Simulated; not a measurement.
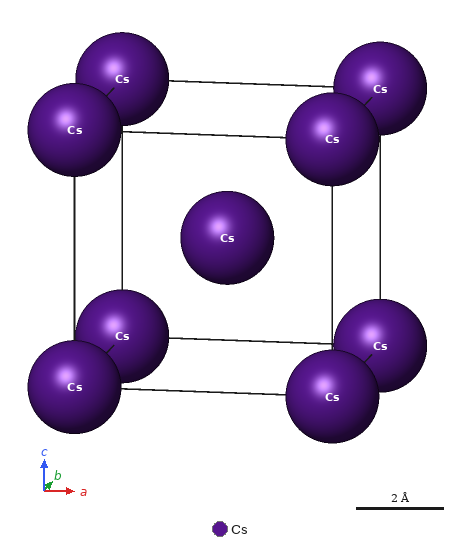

The starting point is a symmetric starting cell of Cs. Style: spheres-only. Shown: the conventional cell (2 times the calculation's cell), slightly off an axis. Lengths and directions refer to the drawn axes.

These are results of an electronic-structure code, DFT r2SCAN, scalar-relativistic, plane waves, PAW, not measurements. Settings: plane-wave cutoff 500 eV; k-point mesh 10 × 10 × 10; occupations gaussian; smearing width 0.1 eV; no spin polarisation.

Now this is done to it. All lengths are scaled by +1.4 % (volume +4.3 %), the atoms keeping their fractional coordinates. No relaxation follows. The starting cell wasn't computed here and needn't be at equilibrium, so the pressure needn't be due to the change alone.

Input
```yaml
crystal:
  lattice:
    - [-3.06523815, 3.06523815, 3.06523815]
    - [3.06523815, -3.06523815, 3.06523815]
    - [3.06523815, 3.06523815, -3.06523815]
  atoms:
    - { symbol: Cs, position: [0.0, 0.0, 0.0] }
basis:
  ecutwfc: 500
kpoints:
  mp_grid: { grid: [10, 10, 10] }
hamiltonian:
  xc: r2scan
scf:
  occupations: { method: gaussian, width: 0.1 }
output:
  forces: true
  stress: true
  eigenvalues: true
```

Predict the response.

Answer. The pressure is 0.1 GPa (not all of it need come from the change, since the unchanged cell can be under pressure at this level too). All forces vanish by symmetry. Among the bonded contacts that change: Cs–Cs 5.235 → 5.309 Å. The space group stays Im-3m (No. 229).

The changed structure in the same view:

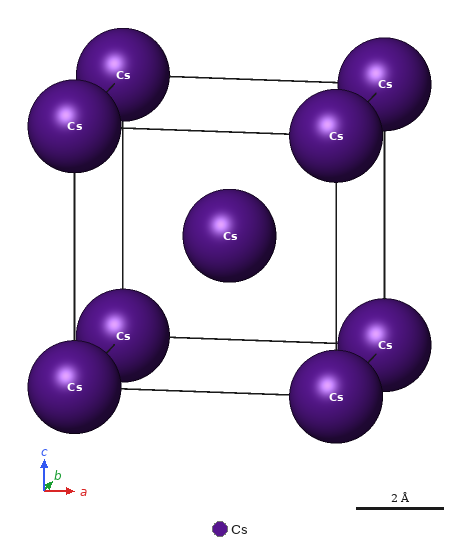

Time and hardware: the r2SCAN single point behind this took 7.8 s on one thread (processor not recorded). The program was a development build.
